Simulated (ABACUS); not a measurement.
## BaO: band-structure run

The run: band-structure run of BaO (Fm-3m, 2 atoms in the cell). Method and program: Kohn-Sham DFT of a periodic cell, PBEsol, PseudoDojo NC SR 0.5 PBE stringent, no spin polarisation (ABACUS 3.10.1).

The structure derives from an entry of the Crystallography Open Database. It belongs to a series of runs on one base structure; here: bands on the converged density.

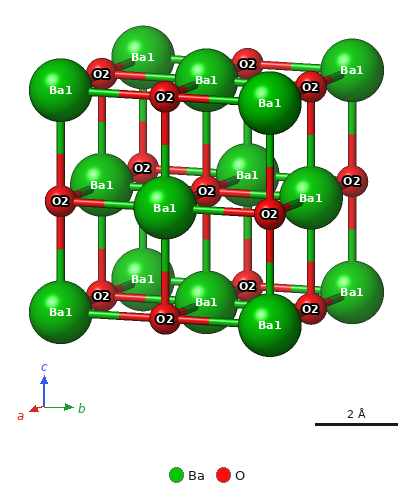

*The structure (ball-and-stick view of the cell 4 times as large as that of the calculation, set on its symmetry axes, seen slightly off an axis; atoms are numbered from 1 in the order of the input).*

## Input file
```
INPUT_PARAMETERS
suffix              BaO
calculation         nscf
basis_type          pw
pseudo_dir          ./
symmetry            -1
dft_functional      pbesol
ecutwfc             92.0
pseudo_rcut         10
nspin               1
nbands              18
ks_solver           dav
smearing_method     fd
smearing_sigma      0.00367493
scf_thr             1e-08
scf_nmax            100
mixing_type         broyden
mixing_beta         0.7
init_chg            file
pw_diag_thr         1e-07
out_band            1
kpar                4
```

## File STRU
```
ATOMIC_SPECIES
Ba 137.3270 Ba.upf
O 15.9990 O.upf

LATTICE_CONSTANT
1.8897261246

LATTICE_VECTORS
0.0000000000 2.7500000000 2.7500000000
2.7500000000 0.0000000000 2.7500000000
2.7500000000 2.7500000000 0.0000000000

ATOMIC_POSITIONS
Direct

Ba
0.0
1
0.0000000000 0.0000000000 0.0000000000 1 1 1

O
0.0
1
0.5000000000 0.5000000000 0.5000000000 1 1 1
```

## File KPT
```
K_POINTS
12
Line
0.00000000 0.00000000 0.00000000 10 // G
0.50000000 0.00000000 0.50000000 10 // X
0.50000000 0.25000000 0.75000000 10 // W
0.37500000 0.37500000 0.75000000 10 // K
0.00000000 0.00000000 0.00000000 10 // G
0.50000000 0.50000000 0.50000000 10 // L
0.62500000 0.25000000 0.62500000 10 // U
0.50000000 0.25000000 0.75000000 10 // W
0.50000000 0.50000000 0.50000000 10 // L
0.37500000 0.37500000 0.75000000 1 // K
0.62500000 0.25000000 0.62500000 10 // U
0.50000000 0.00000000 0.50000000 1 // X
```

Hardware: 4 threads of Intel Xeon (Sapphire Rapids), 16 GiB of memory available, shared host.

Command:
```bash
OMP_NUM_THREADS=1 mpirun -np 4 abacus > log
```

## What the program printed
```
ABACUS v3.10.1

               Atomic-orbital Based Ab-initio Computation at UStc

 ------------------------------------------------------------------------------------

 READING GENERAL INFORMATION
                           global_out_dir = OUT.BaO/
                           global_in_card = INPUT
                               pseudo_dir = ./
                              orbital_dir =
                                    DSIZE = 4
                                    GSIZE = 1

 READING UNITCELL INFORMATION
                                    ntype = 2
                  lattice constant (Bohr) = 1.88973
              lattice constant (Angstrom) = 1

 READING ATOM TYPE 1
                               atom label = Ba
                      L=0, number of zeta = 1
                      L=1, number of zeta = 1
                      L=2, number of zeta = 1
             number of atom for this type = 1

 READING ATOM TYPE 2
                               atom label = O
                      L=0, number of zeta = 1
                      L=1, number of zeta = 1
                      L=2, number of zeta = 1
             number of atom for this type = 1

                        TOTAL ATOM NUMBER = 2
DIRECT COORDINATES
    atom                   x                   y                   z     mag                  vx                  vy                  vz
taud_Ba1            0.0000000000        0.0000000000        0.0000000000  0.0000        0.0000000000        0.0000000000        0.0000000000
taud_O1            0.5000000000        0.5000000000        0.5000000000  0.0000        0.0000000000        0.0000000000        0.0000000000

                          Volume (Bohr^3) = 280.689
                             Volume (A^3) = 41.5937

 Lattice vectors: (Cartesian coordinate: in unit of a_0)
                   +0               +2.75               +2.75
                +2.75                  +0               +2.75
                +2.75               +2.75                  +0
 Reciprocal vectors: (Cartesian coordinate: in unit of 2 pi/a_0)
            -0.181818           +0.181818           +0.181818
            +0.181818           -0.181818           +0.181818
            +0.181818           +0.181818           -0.181818
 The esolver type has been set to : ksdft_pw

                PAO radial cut off (Bohr) = 10

 Read in pseudopotential file is Ba.upf
                     pseudopotential type = NC
          exchange-correlation functional = PBE
                 nonlocal core correction = 1
                        valence electrons = 10
                                     lmax = 3
                           number of zeta = 3
                     number of projectors = 8
                           L of projector = 0
                           L of projector = 0
                           L of projector = 1
                           L of projector = 1
                           L of projector = 2
                           L of projector = 2
                           L of projector = 3
                           L of projector = 3
 XC functional updated to : pbesol
          exchange-correlation functional = PBESOL
                PAO radial cut off (Bohr) = 10

 Read in pseudopotential file is O.upf
                     pseudopotential type = NC
          exchange-correlation functional = PBE
                 nonlocal core correction = 1
                        valence electrons = 6
                                     lmax = 2
                           number of zeta = 2
                     number of projectors = 5
                           L of projector = 0
                           L of projector = 0
                           L of projector = 1
                           L of projector = 1
                           L of projector = 2
 XC functional updated to : pbesol
          exchange-correlation functional = PBESOL
     initial pseudo atomic orbital number = 9

 SETUP THE ELECTRONS NUMBER
            electron number of element Ba = 10
      total electron number of element Ba = 10
             electron number of element O = 6
       total electron number of element O = 6
            AUTOSET number of electrons:  = 16
                           occupied bands = 8
                                   NBANDS = 18
                                   NLOCAL = 18

%%%%%%%%%%%%%%%%%%%%%%%%%%%%%%%%%%%%%%%%%%%%%%%%%%%%%%%%%%%%%%%%%%%%%%%%%%%%%%%%%%%%%%%%%%%%%%%%%%%%%%%%%%
 Warning: the number of valence electrons in pseudopotential > 2 for Ba: [Xe] 6s2
 Pseudopotentials with additional electrons can yield (more) accurate outcomes, but may be less efficient.
 If you're confident that your chosen pseudopotential is appropriate, you can safely ignore this warning.
%%%%%%%%%%%%%%%%%%%%%%%%%%%%%%%%%%%%%%%%%%%%%%%%%%%%%%%%%%%%%%%%%%%%%%%%%%%%%%%%%%%%%%%%%%%%%%%%%%%%%%%%%%

 SETUP THE PLANE WAVE BASIS
 energy cutoff for charge/potential (unit:Ry) = 368
            fft grid for charge/potential = [ 45, 45, 45 ]
                        fft grid division = [ 1, 1, 1 ]
        big fft grid for charge/potential = [ 45, 45, 45 ]
                                     nbxx = 91125
                                     nrxx = 91125

 SETUP PLANE WAVES FOR CHARGE/POTENTIAL
                    number of plane waves = 33487
                         number of sticks = 1369

 PARALLEL PW FOR CHARGE/POTENTIAL
     PROC   COLUMNS(POT)             PW
        1           1369          33487
 --------------- sum -------------------
        1           1369          33487
                            number of |g| = 338
                                  max |g| = 33.1901
                                  min |g| = 0

----------- Double Check Mixing Parameters Begin ------------
mixing_type: broyden
mixing_beta: 0.7
mixing_gg0: 1
mixing_gg0_min: 0.1
mixing_ndim: 8
----------- Double Check Mixing Parameters End ------------

 SETUP K-POINTS
                                    nspin = 1
                                   nkstot = 102
K-POINTS DIRECT COORDINATES
 KPOINTS    DIRECT_X    DIRECT_Y    DIRECT_Z  WEIGHT
       1  0.00000000  0.00000000  0.00000000  1.0000
       2  0.05000000  0.00000000  0.05000000  1.0000
       3  0.10000000  0.00000000  0.10000000  1.0000
       4  0.15000000  0.00000000  0.15000000  1.0000
       5  0.20000000  0.00000000  0.20000000  1.0000
       6  0.25000000  0.00000000  0.25000000  1.0000
       7  0.30000000  0.00000000  0.30000000  1.0000
       8  0.35000000  0.00000000  0.35000000  1.0000
       9  0.40000000  0.00000000  0.40000000  1.0000
      10  0.45000000  0.00000000  0.45000000  1.0000
      11  0.50000000  0.00000000  0.50000000  1.0000
      12  0.50000000  0.02500000  0.52500000  1.0000
      13  0.50000000  0.05000000  0.55000000  1.0000
      14  0.50000000  0.07500000  0.57500000  1.0000
      15  0.50000000  0.10000000  0.60000000  1.0000
      16  0.50000000  0.12500000  0.62500000  1.0000
      17  0.50000000  0.15000000  0.65000000  1.0000
      18  0.50000000  0.17500000  0.67500000  1.0000
      19  0.50000000  0.20000000  0.70000000  1.0000
      20  0.50000000  0.22500000  0.72500000  1.0000
      21  0.50000000  0.25000000  0.75000000  1.0000
      22  0.48750000  0.26250000  0.75000000  1.0000
      23  0.47500000  0.27500000  0.75000000  1.0000
      24  0.46250000  0.28750000  0.75000000  1.0000
      25  0.45000000  0.30000000  0.75000000  1.0000
      26  0.43750000  0.31250000  0.75000000  1.0000
      27  0.42500000  0.32500000  0.75000000  1.0000
      28  0.41250000  0.33750000  0.75000000  1.0000
      29  0.40000000  0.35000000  0.75000000  1.0000
      30  0.38750000  0.36250000  0.75000000  1.0000
[... 72 further k points ...]

           k-point number in this process = 26
       minimum distributed K point number = 25

[... K-POINTS CARTESIAN COORDINATES: 26 rows ...]

[... K-POINTS DIRECT COORDINATES: 26 rows ...]

 SETUP PLANE WAVES FOR WAVE FUNCTIONS
     energy cutoff for wavefunc (unit:Ry) = 92
              fft grid for wave functions = [ 45, 45, 45 ]
                    number of plane waves = 5065
                         number of sticks = 385

 PARALLEL PW FOR WAVE FUNCTIONS
     PROC   COLUMNS(POT)             PW
        1            385           5065
 --------------- sum -------------------
        1            385           5065

 SETUP NONLOCAL PSEUDOPOTENTIALS IN PLANE WAVE BASIS
 Ba non-local projectors:
 projector 1 L=0
 projector 2 L=0
 projector 3 L=1
 projector 4 L=1
 projector 5 L=2
 projector 6 L=2
 projector 7 L=3
 projector 8 L=3
 O non-local projectors:
 projector 1 L=0
 projector 2 L=0
 projector 3 L=1
 projector 4 L=1
 projector 5 L=2
      TOTAL NUMBER OF NONLOCAL PROJECTORS = 45

 Init Non-Local PseudoPotential table :
 Init Non-Local-Pseudopotential done.

                                     npwx = 4279

 Make real space PAO into reciprocal space.
       max mesh points in Pseudopotential = 1001
     dq(describe PAO in reciprocal space) = 0.01
                                    max q = 1155

 number of pseudo atomic orbitals for Ba is 3
WARNING: norm of atomic wavefunction # 3 of atomic type Ba is 0.995853, renormalized

 number of pseudo atomic orbitals for O is 2

 -------------------------------------------
 NONSELF-CONSISTENT
 -------------------------------------------
                                 init_chg = file
 try to read charge from file
 Read in the charge density: OUT.BaO//BaO-CHARGE-DENSITY.restart

 PW ALGORITHM --------------- ION=   1  ELEC=   1--------------------------------
 k(1/102) Iter steps (avg)=14 threshold=1e-07
 k(2/102) Iter steps (avg)=20 threshold=1e-07
 k(3/102) Iter steps (avg)=18 threshold=1e-07
 k(4/102) Iter steps (avg)=20 threshold=1e-07
 k(5/102) Iter steps (avg)=26 threshold=1e-07
 k(6/102) Iter steps (avg)=28 threshold=1e-07
 k(7/102) Iter steps (avg)=32 threshold=1e-07
 k(8/102) Iter steps (avg)=31 threshold=1e-07
 k(9/102) Iter steps (avg)=25 threshold=1e-07
 k(10/102) Iter steps (avg)=39 threshold=1e-07
 k(11/102) Iter steps (avg)=35 threshold=1e-07
 k(12/102) Iter steps (avg)=31 threshold=1e-07
 k(13/102) Iter steps (avg)=32 threshold=1e-07
 k(14/102) Iter steps (avg)=36 threshold=1e-07
 k(15/102) Iter steps (avg)=32 threshold=1e-07
 k(16/102) Iter steps (avg)=35 threshold=1e-07
 k(17/102) Iter steps (avg)=41 threshold=1e-07
 k(18/102) Iter steps (avg)=47 threshold=1e-07
 k(19/102) Iter steps (avg)=36 threshold=1e-07
 k(20/102) Iter steps (avg)=35 threshold=1e-07
 k(21/102) Iter steps (avg)=43 threshold=1e-07
 k(22/102) Iter steps (avg)=30 threshold=1e-07
 k(23/102) Iter steps (avg)=32 threshold=1e-07
 k(24/102) Iter steps (avg)=42 threshold=1e-07
 k(25/102) Iter steps (avg)=32 threshold=1e-07
 k(26/102) Iter steps (avg)=32 threshold=1e-07
[... levels at 26 k points of this process ...]

 Density error is 0.00000000000
                          Error Threshold = 1.00000000000e-07
----------------------------------------------------------
     Energy           Rydberg                 eV
----------------------------------------------------------
 E_KohnSham     -89.0998915540       -1212.2662163160
 E_KS(sigma->0) -89.0998915539       -1212.2662163147
 E_Harris       -89.0998915540       -1212.2662163160
 E_band         -0.7580788529        -10.3141919321
 E_one_elec     -9.2111978992        -125.3247768347
 E_Hartree      14.1480354785        192.4938980137
 E_xc           -21.4615959680       -291.9999933385
 E_Ewald        -72.5751331651       -987.4353441538
 E_entropy(-TS) -0.0000000002        -0.0000000027
 E_descf        0.0000000000         0.0000000000
 E_exx          0.0000000000         0.0000000000
 E_Fermi        0.7165447241         9.7490911193
----------------------------------------------------------

 charge density convergence is achieved
 final etot is -1212.2662163 eV
 EFERMI = 9.7490911193 eV

 STATE ENERGY(eV) AND OCCUPATIONS    NSPIN == 1
 1/26 kpoint (Cartesian) = 0.0000 0.0000 0.0000 (4279 pws)
       1       -16.8742      0.0196078
       2       -6.23553      0.0196078
       3       -1.36316      0.0196078
       4       -1.36316      0.0196078
       5       -1.36316      0.0196078
       6        8.28036      0.0196078
       7        8.28036      0.0196078
       8        8.28036      0.0196078
       9        12.3099    1.12078e-24
      10        13.4694    9.50655e-35
      11        13.4694    9.50654e-35
      12        13.4694    9.50642e-35
      13        15.8122    4.25334e-55
      14        15.8122    4.25323e-55
      15        16.2232    1.14536e-58
      16        19.4610    8.62502e-87
      17        19.4610    8.62362e-87
      18        19.4611    8.61670e-87

 2/26 kpoint (Cartesian) = 0.0000 0.018182 0.0000 (4215 pws)
       1       -16.8651      0.0196078
       2       -6.26048      0.0196078
       3       -1.38008      0.0196078
       4       -1.38008      0.0196078
       5       -1.34959      0.0196078
       6        8.12921      0.0196078
       7        8.27749      0.0196078
       8        8.27749      0.0196078
       9        12.4575    5.85090e-26
      10        13.3096    2.32185e-33
      11        13.5712    1.24187e-35
      12        13.5712    1.24187e-35
      13        15.8415    2.36595e-55
      14        15.9546    2.46723e-56
      15        16.4079    2.85118e-60
      16        19.4313    1.56393e-86
      17        19.4620    8.45750e-87
      18        19.4620    8.45681e-87

 3/26 kpoint (Cartesian) = 0.0000 0.036364 0.0000 (4188 pws)
       1       -16.8389      0.0196078
       2       -6.32680      0.0196078
       3       -1.42883      0.0196078
       4       -1.42883      0.0196078
       5       -1.32789      0.0196078
       6        7.78966      0.0196078
       7        8.27300      0.0196078
       8        8.27300      0.0196078
       9        12.8049    5.62146e-29
      10        12.9312    4.49365e-30
      11        13.8667    3.36450e-38
      12        13.8667    3.36450e-38
      13        15.9288    4.13171e-56
      14        16.3555    8.13215e-60
      15        16.8537    3.82137e-64
      16        19.3475    8.35663e-86
      17        19.4647    8.00991e-87
      18        19.4648    8.00288e-87

 4/26 kpoint (Cartesian) = 0.0000 0.054545 0.0000 (4208 pws)
       1       -16.7979      0.0196078
       2       -6.41330      0.0196078
       3       -1.50374      0.0196078
       4       -1.50374      0.0196078
       5       -1.34566      0.0196078
       6        7.46323      0.0196078
       7        8.27613      0.0196078
       8        8.27613      0.0196078
       9        12.4791    3.80024e-26
      10        13.2118    1.64448e-32
      11        14.3301    3.18061e-42
      12        14.3301    3.18061e-42
      13        16.0718    2.36778e-57
      14        16.9163    1.09386e-64
      15        17.3960    7.45221e-69
      16        19.2368    7.64910e-85
      17        19.4683    7.44959e-87
      18        19.4683    7.44956e-87

 5/26 kpoint (Cartesian) = 0.0000 0.072727 0.0000 (4164 pws)
       1       -16.7463      0.0196078
       2       -6.49523      0.0196078
       3       -1.59642      0.0196078
       4       -1.59642      0.0196078
       5       -1.45362      0.0196078
       6        7.29299      0.0196078
       7        8.29496      0.0196078
       8        8.29496      0.0196078
       9        12.0322    2.89608e-22
      10        13.6193    4.74641e-36
      11        14.9253    2.15082e-47
      12        14.9253    2.15082e-47
      13        16.2666    4.80762e-59
      14        17.4328    3.56987e-69
      15        17.9287    1.75932e-73
      16        19.1912    1.90298e-84
      17        19.4710    7.06055e-87
      18        19.4710    7.05997e-87

 6/26 kpoint (Cartesian) = 0.0000 0.090909 0.0000 (4168 pws)
       1       -16.6890      0.0196078
       2       -6.55200      0.0196078
       3       -1.69699      0.0196078
       4       -1.69699      0.0196078
       5       -1.67518      0.0196078
       6        7.33874      0.0196078
       7        8.33215      0.0196078
       8        8.33215      0.0196078
       9        11.6270    9.56504e-19
      10        14.0166    1.67869e-39
      11        15.6109    2.38227e-53
      12        15.6109    2.38227e-53
      13        16.5076    3.87986e-61
      14        17.6298    6.94038e-71
      15        18.3917    1.67511e-77
      16        19.3826    4.13659e-86
      17        19.4027    2.76608e-86
      18        19.4680    7.49913e-87

[... levels at 20 further k points ...]

 --------------------------------------------
 !FINAL_ETOT_IS -1212.266216316021 eV
 --------------------------------------------

 Output bands in file: OUT.BaO/BANDS_1.dat
```

## Results in brief

```tsv
quantity	value
outcome	converged
space group (tolerance 0.01 Å)	Fm-3m (225)
electrons treated	16
Fermi energy of the self-consistent step	9.735 eV
gap on the band path	1.83 eV
wall time	21 s (CPU time 85 s)
peak memory	0.48 GiB
```
